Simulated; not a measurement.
## TiO: single-point calculation

- system: TiO (P-62m, 6 atoms in the cell)
- method: DFT r2SCAN, scalar-relativistic, plane waves, PAW, no spin polarisation

The structure derives from a Materials Project entry. Figures and captions count atoms from 1; the log counts them from 0 in places.

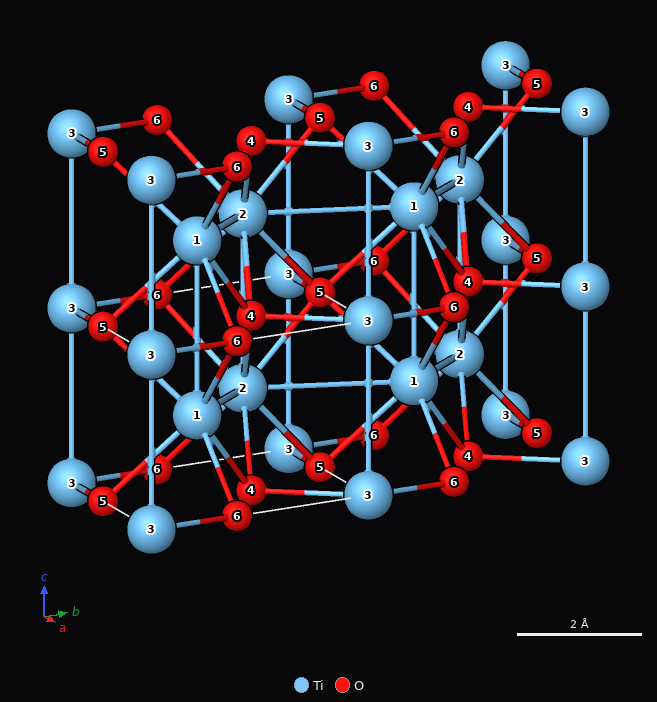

Figure 1. The structure as given in the input (ball-and-stick view of the cell of the calculation, repeated 1 × 2 × 2, seen slightly off an axis; atoms are numbered from 1 in the order of the input).

The input
```yaml
crystal:
  lattice:
    - [4.989087772, 0.0, 0.0]
    - [-2.494543886, 4.3206767523, 0.0]
    - [0.0, 0.0, 2.87331344]
  atoms:
    - { symbol: Ti, position: [0.66666667, 0.33333333, 0.5] }
    - { symbol: Ti, position: [0.33333333, 0.66666667, 0.5] }
    - { symbol: Ti, position: [0.0, 0.0, 0.0] }
    - { symbol: O, position: [0.60555924, 0.60555924, 0.0] }
    - { symbol: O, position: [0.39444076, 0.0, 0.0] }
    - { symbol: O, position: [0.0, 0.39444076, 0.0] }
basis:
  ecutwfc: 500
kpoints:
  mp_grid: { grid: [12, 12, 12] }
hamiltonian:
  xc: r2scan
scf:
  occupations: { method: gaussian, width: 0.1 }
output:
  forces: true
  stress: true
  eigenvalues: true
  populations: true
  write_density: true
  write_potential: true
  elf: true
  volumetric_format: npy
```

Machine: 1 thread of Oxide Virtual Turin-like (Zen 5), 32 GiB of memory available, shared host.

Launch command:
```bash
dft run input.yaml --threads 1 --pin off --max-ram 2560MiB --backend cpu --events-out ev --progress --plain --runs-dir out
```

Log
```
Engine: dft, x86_64-unknown-linux-gnu
Pseudopotentials: kind: paw
Pseudopotential: Ti, paw, valence charge 12, recommended cutoff 500 eV (meta_gga), Ti.paw
Pseudopotential: O, paw, valence charge 6, recommended cutoff 500 eV (meta_gga), O.paw
Functional definition: r2SCAN
  parameter k0 = 0.174
  parameter k1 = 0.065
  parameter a1 = 4.9479
  exchange = r2scan_x(k0 = k0, k1 = k1, a1 = a1)
  correlation = r2scan_c
Crystal: 6 atoms, lattice volume = 61.938 Å³
Basis set: ecut = 500 eV, 1565 PW (Γ), exchange–correlation on 160×160×96 points (64 copies of the dense FFT grid, shifted against one another)
Bands: 33, of which v1, the nominal top of the filled ones, is band 27 counted from 1 (26 counted from 0)
Symmetry: 12 space group operations
Space group: P-62m (ITA 189), of the structure as read, at distance tolerance 4.0e-5 Å
k-points: 133 of 1728 (time reversal used)
Non-local potential: Ti, projectors of the file, l = 0: 3, l = 1: 2, l = 2: 3, l = 3: 1
Non-local potential: O, projectors of the file, l = 0: 2, l = 1: 2, l = 2: 1
PAW form: soft (Blöchl's): semilocal exchange-correlation on the pseudo side does not see the compensation charge
PAW frozen core: Ti, regenerated for the run's functional (the file was generated under x = pbe(κ = 0.804, μ = 0.2195149727645171), c = pbe(β = 0.06672455060314922))
PAW frozen core: O, regenerated for the run's functional (the file was generated under x = pbe(κ = 0.804, μ = 0.2195149727645171), c = pbe(β = 0.06672455060314922))
PAW one-centre angular grid: Ti, 590 points (default); XC on 160 Gauss nodes
PAW one-centre angular grid: O, 302 points (default); XC on 160 Gauss nodes
Initial density: superposition of atomic densities (neutral atoms: chi_scale 0, normalization atom), corrected by the library's trained network
Initial wavefunctions: pseudopotential atomic-orbital guess
Functional: x = r2scan, c = r2scan; τ floored in thin density (d = 2e-4 eV/Å³)
SCF iter   1: F=—  HF=-9227.694560 eV  |F-HF|=—  |Δ(HF+E_count)|=         —  Δρ=2.52e-2  dr2=3.95e-1  dr2_τ=3.29e-1  ethr=1.77e-3  ⟨swp⟩=4.8  Hψ=17046  notcnv=0
preconditioner: auto → Kerker (q_TF=auto, 2.667 Å⁻¹)  [metal: Δε(μ)=0.021 eV  Ē_g=10.856 eV  σ=0.100 eV  W_gap=0.12  n_scr=26 (ndim 8)  ℏωp=25.8 eV  f_vac=0.000  D(μ)=0.63/eV (n_scr^D=0)]
SCF iter   2: F=—  HF=-9227.928502 eV  |F-HF|=—  |Δ(HF+E_count)|=   2.34e-1  Δρ=8.81e-3  dr2=3.38e-2  dr2_τ=7.97e-3  ethr=7.31e-4  ⟨swp⟩=2.9  Hψ=9392  notcnv=0  defer=172
SCF iter   3: F=—  HF=-9227.932129 eV  |F-HF|=—  |Δ(HF+E_count)|=   3.63e-3  Δρ=4.69e-3  dr2=6.91e-3  dr2_τ=8.64e-4  ethr=6.25e-5  ⟨swp⟩=2.0  Hψ=5738  notcnv=0  defer=172
SCF iter   4: F=—  HF=-9227.935451 eV  |F-HF|=—  |Δ(HF+E_count)|=   3.32e-3  Δρ=3.16e-3  dr2=1.12e-2  dr2_τ=4.83e-4  ethr=1.28e-5  ⟨swp⟩=2.0  Hψ=7172  notcnv=0  defer=172
SCF iter   5: F=—  HF=-9227.934942 eV  |F-HF|=—  |Δ(HF+E_count)|=   5.10e-4  Δρ=5.60e-4  dr2=1.97e-4  dr2_τ=8.56e-6  ethr=1.28e-5  ⟨swp⟩=2.0  Hψ=4777  notcnv=0  defer=172
SCF iter   6: F=—  HF=-9227.935008 eV  |F-HF|=—  |Δ(HF+E_count)|=   6.65e-5  Δρ=3.10e-4  dr2=5.73e-5  dr2_τ=3.54e-6  ethr=3.64e-7  ⟨swp⟩=2.0  Hψ=6218  notcnv=0  defer=172
SCF iter   7: F=—  HF=-9227.935005 eV  |F-HF|=—  |Δ(HF+E_count)|=   2.62e-6  Δρ=8.01e-5  dr2=3.85e-6  dr2_τ=3.55e-7  ethr=1.06e-7  ⟨swp⟩=2.0  Hψ=6150  notcnv=0  defer=172
SCF iter   8: F=—  HF=-9227.935007 eV  |F-HF|=—  |Δ(HF+E_count)|=   1.23e-6  Δρ=2.04e-5  dr2=2.87e-7  dr2_τ=1.17e-8  ethr=7.14e-9  ⟨swp⟩=2.0  Hψ=5738  notcnv=0  defer=172
SCF iter   9: F=-9227.935007 eV  HF=-9227.935007 eV  |F-HF|=3.82e-9  |Δ(HF+E_count)|=   7.23e-8  Δρ=5.76e-6  dr2=2.47e-8  dr2_τ=6.35e-10  ethr=1.85e-10  ⟨swp⟩=13.5  Hψ=28467  notcnv=0
SCF 1 converged in 9 iterations: F = -9227.935007 eV  dr2 = 2.47e-8
  Residual-converged pass: ⟨swp⟩=1.0  Hψ=4921  notcnv=0  max |occ|·‖R‖ = 7.1e-9 eV (tolerance 1.0e-8 eV)  dr2=2.47e-8  dr2_τ=6.35e-10  dr2_onsite=1.06e-9  max |Δocc| = 4.4e-11
  greatest PAW one-centre occupation: 1.003 electrons in one spin orbital (limit 2), on the Ti atom at site 1 (counted from 0), in its partial waves of l = 1
```

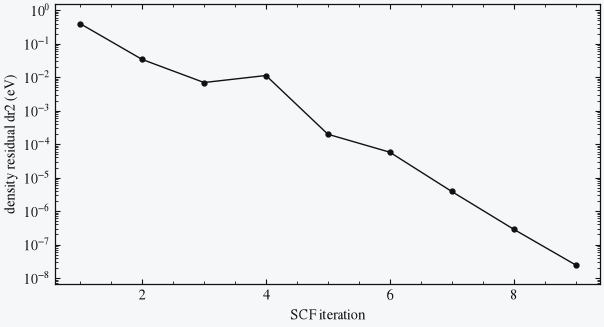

Figure 2. Convergence of the self-consistent field: density residual dr2 against the SCF iteration. The residual falls almost steadily, with no more than small rises.

```
SCF converged after 9 iterations
Free energy (F): -9227.935007 eV
Harris-Foulkes:  -9227.935007 eV  (|F-HF|=3.82e-9)
Internal energy: -9227.931851 eV  (E = F + TS)
E sigma→0 (E₀):  -9227.933429 eV
Entropy (-TS):   -0.003156 eV (-0.526 meV/atom)
Fermi energy:    16.073857 eV
--- Per-component energies (eV) ---
  E_band       = -418.363050
  E_kinetic    = 1357.549724
  E_local      = -3003.888229  (includes V_loc(G=0)·N_el)
  E_nonlocal   = 162.646628
  E_hartree    = 1195.291268
  E_xc         = -503.856951
  E_vxc        = -721.493475  (∫ρ·V_xc dr)
  E_paw        = -3650.463333  (= ΣΔE_a)
  E_vpaw       = -651.043110  (= ΣTr[D̂ρ^β])
  E_aug_tail   = 0.003306  (compensation charges beyond the density's cutoff)
  E_vtau       = 47.282751  (kinetic-family band-sum trace: ∫τ·v_τ [+ j·A + Jᵃ·Aᵃ] dr)
  E_ewald      = -4784.358070
  E_core_change = -0.856194  (= ΣΔE_core)
  E_smearing   = -0.003156  (= −TS)
  E_closure    = 0.000000  (closes the sum)
  Σ components = -9227.935007   (vs F -9227.935007, Δ=0.00e0)
--- Forces (eV/Å), atoms counted from 1 ---
  atom   1  Ti    -0.00000000     0.00000000     0.00000000
  atom   2  Ti     0.00000000    -0.00000000     0.00000000
  atom   3  Ti    -0.00000000    -0.00000000     0.00000000
  atom   4  O      0.01712563     0.02966246     0.00000000
  atom   5  O     -0.03425126     0.00000000     0.00000000
  atom   6  O      0.01712563    -0.02966246     0.00000000
  max |Σ_I F_I| component: 1.21e-16 eV/Å
--- Stress (GPa, compression-positive) ---
       -1.451834      -0.000000       0.000000
       -0.000000      -1.451834       0.000000
        0.000000       0.000000      -1.631588
  P = ⅓ Tr σ = -1.5118 GPa (-15.118 kbar)
--- Band table (eV; the first three rows and the last of 133) ---
  k-point 0: bands = ["-44.6740", "-44.5944", "-44.1461", "-20.0961", "-20.0961", "-19.7976", "-19.7976", "-19.7543", "-19.6635", "-19.4864", "-19.4864", "-18.9357", "-7.3505", "-5.8264", "-5.8264", "6.4225", "8.0525", "8.0525", "9.0370", "9.0370", "9.1750", "9.8629", "9.8629", "10.1692", "12.4129", "15.1860", "15.2398", "15.2398", "16.5807", "16.5807", "16.9466", "16.9466", "17.2403"]
  k-point 1: bands = ["-44.6701", "-44.5910", "-44.1430", "-20.0861", "-20.0861", "-19.7969", "-19.7902", "-19.7902", "-19.6952", "-19.4872", "-19.4872", "-18.9641", "-7.2793", "-5.8413", "-5.8413", "6.5411", "8.0049", "8.0049", "8.9804", "8.9804", "9.2132", "9.7859", "9.8346", "9.8346", "12.8054", "15.1375", "15.1375", "15.3488", "16.7130", "16.7130", "17.0187", "17.0187", "17.2914"]
  k-point 2: bands = ["-44.6595", "-44.5816", "-44.1346", "-20.0588", "-20.0588", "-19.9118", "-19.7811", "-19.7692", "-19.7692", "-19.4902", "-19.4902", "-19.0410", "-7.0840", "-5.8826", "-5.8826", "6.8699", "7.8700", "7.8700", "8.8276", "8.8276", "8.9082", "9.4265", "9.7792", "9.7792", "13.6383", "14.9274", "14.9274", "15.8186", "16.9296", "16.9296", "17.1244", "17.1244", "17.4358"]
  k-point 132: bands = ["-44.5795", "-44.5795", "-44.0997", "-20.2657", "-20.2657", "-19.9952", "-19.8028", "-19.8028", "-19.6218", "-19.5047", "-19.5047", "-19.3322", "-6.2435", "-6.0313", "-6.0313", "7.3397", "7.3397", "7.6863", "7.6863", "7.9840", "8.1623", "8.8225", "10.0237", "10.0237", "14.5156", "14.5697", "14.5697", "17.3356", "17.3356", "17.5897", "17.6562", "17.6562", "17.9246"]
--- Löwdin populations: 6 sites ---
  site symbol       q [e]
     0     Ti     11.1466
     1     Ti     11.1466
     2     Ti     11.3280
     3      O      6.6894
     4      O      6.6894
     5      O      6.6894
  spilling = 0.005755 (of n_electrons = 54.000000)
```

File populations.tsv
```
# site	symbol	l	j	q
# orbitals = lowdin
# n_electrons = 54.000000
# spilling = 0.005755
0	Ti	0_3S	-	1.917000
0	Ti	0_4S	-	0.485460
0	Ti	1_3P	-	5.989280
0	Ti	2_3D	-	2.754816
1	Ti	0_3S	-	1.917000
1	Ti	0_4S	-	0.485460
1	Ti	1_3P	-	5.989280
1	Ti	2_3D	-	2.754816
2	Ti	0_3S	-	1.927085
2	Ti	0_4S	-	0.603059
2	Ti	1_3P	-	5.987478
2	Ti	2_3D	-	2.810386
3	O	0_2S	-	1.723729
3	O	1_2P	-	4.965640
4	O	0_2S	-	1.723729
4	O	1_2P	-	4.965640
5	O	0_2S	-	1.723729
5	O	1_2P	-	4.965640
```

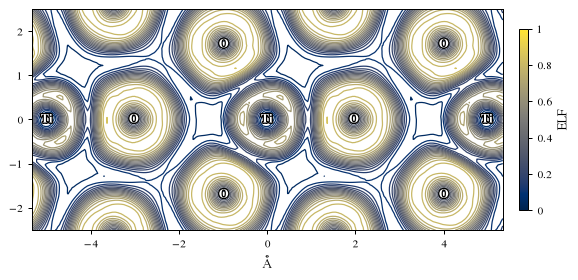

Figure 3. ELF on the (001) plane of the conventional cell. Atoms in the plane: Ti and O. Ti–O (1.97 Å): the ELF is about 0.20 at the midpoint; a polar contact without a shared pair, in a metal. The strong features right at Ti lie inside the PAW spheres (semicore, d or f shells) and say nothing about bonding. Core electrons are frozen (PAW), so the fields are smoothed inside the atomic spheres.

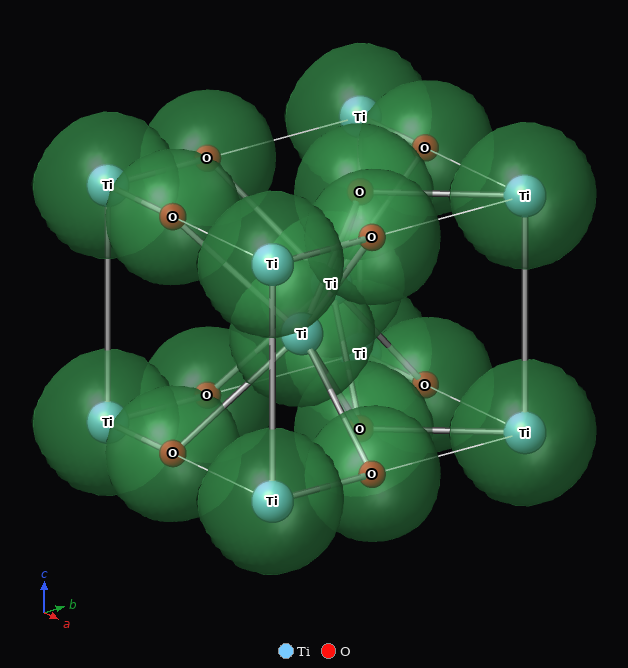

Figure 4. Isosurface of the valence charge density (pseudo) at 0.8 e/Å³ (green), seen slightly off an axis. Sticks mark near contacts. The outline is the cell set on symmetry axes. At this value the density breaks into separate islands; it holds about 75 % of the electrons treated as valence (semicore included). It is pinched off along the Ti–O (1.97 Å), Ti–Ti (2.87 Å) and Ti–O (2.10 Å) contacts. On the grid the lowest density along these lines, outside the cores, is 0.68 e/Å³ (Ti–O, 1.97 Å), 0.19 e/Å³ (Ti–Ti, 2.87 Å) and 0.46 e/Å³ (Ti–O, 2.10 Å).

Summary

```json
{"quantity": "outcome", "value": "converged"}
{"quantity": "space group (tolerance 0.01 Å)", "value": "P-62m (189)"}
{"quantity": "electrons treated", "value": "54"}
{"quantity": "free energy", "value": "−9227.9350 eV"}
{"quantity": "Fermi energy", "value": "16.074 eV"}
{"quantity": "gap on the k-point mesh", "value": "none (metallic)"}
{"quantity": "pressure", "value": "−1.51 GPa"}
{"quantity": "largest force (length of the vector)", "value": "0.034 eV/Å"}
{"quantity": "wall time", "value": "54 s"}
{"quantity": "peak memory", "value": "0.71 GiB"}
```
